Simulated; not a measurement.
TaW15S32 (cell charge +1, with a compensating background) (cell with a defect)

Input file:

```
crystal:
  lattice:
    - [6.3194333884, -10.9455797038, 0.0]
    - [6.3194333884, 10.9455797038, 0.0]
    - [0.0, 0.0, 16.939467192]
  atoms:
    - { symbol: Ta, position: [0.6666666667, 0.0833333333, 0.0] }
    - { symbol: W, position: [0.4150343335, 0.08379502, 0.0] }
    - { symbol: W, position: [0.1667891391, 0.0835782781, 0.0] }
    - { symbol: W, position: [0.9187606865, 0.08379502, 0.0] }
    - { symbol: W, position: [0.66620498, 0.3349656665, 0.0] }
    - { symbol: W, position: [0.4166675861, 0.3333324139, 0.0] }
    - { symbol: W, position: [0.1666648279, 0.3333324139, 0.0] }
    - { symbol: W, position: [0.9187606865, 0.3349656665, 0.0] }
    - { symbol: W, position: [0.6664217219, 0.5832108609, 0.0] }
    - { symbol: W, position: [0.4166675861, 0.5833351721, 0.0] }
    - { symbol: W, position: [0.1667891391, 0.5832108609, 0.0] }
    - { symbol: W, position: [0.9162935524, 0.5825871049, 0.0] }
    - { symbol: W, position: [0.66620498, 0.8312393135, 0.0] }
    - { symbol: W, position: [0.4150343335, 0.8312393135, 0.0] }
    - { symbol: W, position: [0.1674128951, 0.8337064476, 0.0] }
    - { symbol: W, position: [0.9162935524, 0.8337064476, 0.0] }
    - { symbol: S, position: [0.8370843067, 0.1685421533, 0.9066466151] }
    - { symbol: S, position: [0.5814578467, 0.1685421533, 0.9066466151] }
    - { symbol: S, position: [0.3326113646, 0.1670403701, 0.9067710796] }
    - { symbol: S, position: [0.0844290055, 0.1670403701, 0.9067710796] }
    - { symbol: S, position: [0.8332622508, 0.4165245017, 0.9070898573] }
    - { symbol: S, position: [0.5829596299, 0.4173886354, 0.9067710796] }
    - { symbol: S, position: [0.3333333333, 0.4166666667, 0.9070443953] }
    - { symbol: S, position: [0.0844290055, 0.4173886354, 0.9067710796] }
    - { symbol: S, position: [0.8334053933, 0.6667026967, 0.9071755612] }
    - { symbol: S, position: [0.5829596299, 0.6655709945, 0.9067710796] }
    - { symbol: S, position: [0.3326113646, 0.6655709945, 0.9067710796] }
    - { symbol: S, position: [0.0832973033, 0.6667026967, 0.9071755612] }
    - { symbol: S, position: [0.8332622508, 0.9167377492, 0.9070898573] }
    - { symbol: S, position: [0.5814578467, 0.9129156933, 0.9066466151] }
    - { symbol: S, position: [0.3334754983, 0.9167377492, 0.9070898573] }
    - { symbol: S, position: [0.0832973033, 0.9165946067, 0.9071755612] }
    - { symbol: S, position: [0.8370843067, 0.1685421533, 0.0933533849] }
    - { symbol: S, position: [0.5814578467, 0.1685421533, 0.0933533849] }
    - { symbol: S, position: [0.3326113646, 0.1670403701, 0.0932289204] }
    - { symbol: S, position: [0.0844290055, 0.1670403701, 0.0932289204] }
    - { symbol: S, position: [0.8332622508, 0.4165245017, 0.0929101427] }
    - { symbol: S, position: [0.5829596299, 0.4173886354, 0.0932289204] }
    - { symbol: S, position: [0.3333333333, 0.4166666667, 0.0929556047] }
    - { symbol: S, position: [0.0844290055, 0.4173886354, 0.0932289204] }
    - { symbol: S, position: [0.8334053933, 0.6667026967, 0.0928244388] }
    - { symbol: S, position: [0.5829596299, 0.6655709945, 0.0932289204] }
    - { symbol: S, position: [0.3326113646, 0.6655709945, 0.0932289204] }
    - { symbol: S, position: [0.0832973033, 0.6667026967, 0.0928244388] }
    - { symbol: S, position: [0.8332622508, 0.9167377492, 0.0929101427] }
    - { symbol: S, position: [0.5814578467, 0.9129156933, 0.0933533849] }
    - { symbol: S, position: [0.3334754983, 0.9167377492, 0.0929101427] }
    - { symbol: S, position: [0.0832973033, 0.9165946067, 0.0928244388] }
  host:
    lattice:
      - [3.1597166942, 0.0, 0.0]
      - [-1.5798583471, 2.7363949259, 0.0]
      - [0.0, 0.0, 16.939467192]
    atoms:
      - { symbol: W, position: [0.3333333333, 0.6666666667, 0.0] }
      - { symbol: S, position: [0.6666666667, 0.3333333333, 0.9069626205] }
      - { symbol: S, position: [0.6666666667, 0.3333333333, 0.0930373795] }
total_charge: 1
basis:
  ecutwfc: 420
  xc_grid: 2
kpoints:
  mp_grid: { grid: [2, 2, 2], shift: [0.0, 0.0, 0.0] }
hamiltonian:
  xc: pbe
  dispersion: d3bj
scf:
  occupations: { method: gaussian, width: 0.01 }
output:
  forces: true
  stress: false
  eigenvalues: true
  charged_corrections:
    defect_position: [0.66666667, 0.08333333, 0.0]
    epsilon: [[5.6101, 0.0, 0.0], [0.0, 5.6101, 0.0], [0.0, 0.0, 1.4325]]
  write_density: true
  write_potential: true
  elf: true
  volumetric_format: npy
relax:
  adjacent_minimum: "off"
  f_tol: 0.025
  max_steps: 45
```

Launched as:

```sh
dft run input.yaml --threads 4 --pin off --max-ram 10240MiB --backend cpu --events-out ev --progress --plain --runs-dir out
```

These are results of DFT PBE+D3(BJ), scalar-relativistic, plane waves, PAW, not measurements.

Q: Predict the valence pseudo-density and electron localisation function between the atoms.

A: W–S (2.40 Å): the density is about 0.64 e/Å³ at the midpoint; the ELF peaks at about 0.85 in the valence shell of S, 0.8 Å from its nucleus, and is about 0.50 at the midpoint.
Ta–S (2.44 Å): ρ at the midpoint is about 0.57 e/Å³; the ELF peaks at about 0.85 in the valence shell of S, 0.8 Å from its nucleus, and is about 0.45 at the midpoint.

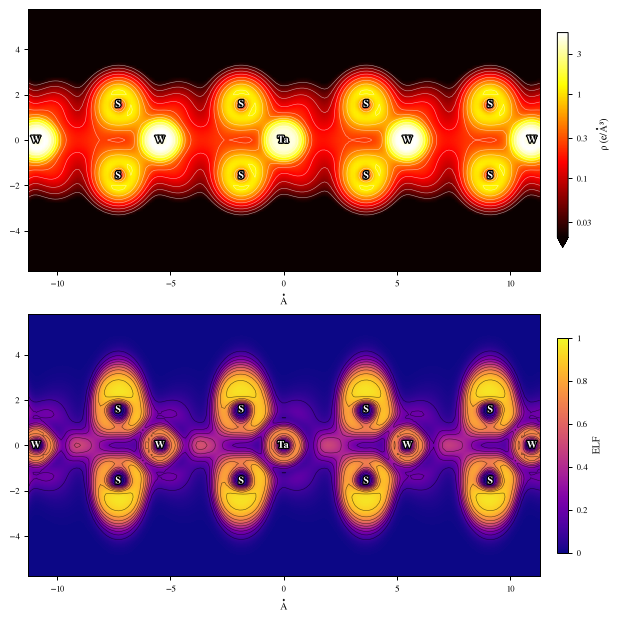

Computed valence pseudo-density and electron localisation function on the (110) plane of the calculation cell, a cut from vacuum to vacuum, in this order. 

Timing: the PBE+D3(BJ) relaxation behind this (48 atoms in its input) took 2.3 min of wall time on 4 threads of Intel Xeon Platinum 8488C (Sapphire Rapids), with a peak memory of 8.2 GiB. The machine was shared, so the time is rough. The program was a development build.
